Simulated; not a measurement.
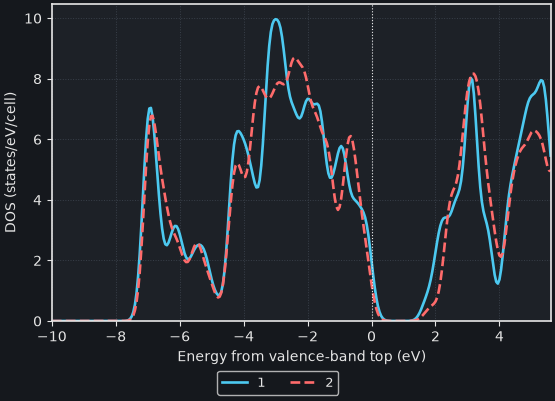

Densities of states of two runs on Ga2Se3, space group Cc (No. 9), 10 atoms in the cell, each from its own valence-band top, built from the levels of each run's k mesh with Gaussians 0.4 eV wide, which blur the band edges.

Base run: DFT with r2SCAN, PAW plane waves, no spin polarisation, 3×3×3 k mesh, 500 eV cutoff.

The second run changes kpoints.mp_grid.grid from [3, 3, 3] to [2, 2, 2] and scf.lower_state_search from the default to standard.

Question: Which curve is the changed run?

Answer: Curve 1. Both runs have a gap of 1.72 eV on their mesh. The coarser mesh has fewer levels, so its curve breaks up into taller, sparser peaks. The free energy rises by 16.5 meV an atom. The changed setting is too loose to trust, so the base run is the one to use.

On the base run: The atoms aren't at rest in this cell (largest force 0.4 eV/Å), so the relaxed material can differ.

Time and hardware: of two timed runs behind this (inputs of 10 atoms), the shorter needed 14 s of wall time and the longer 29 s, on one thread (processor not recorded). The program was a development build.
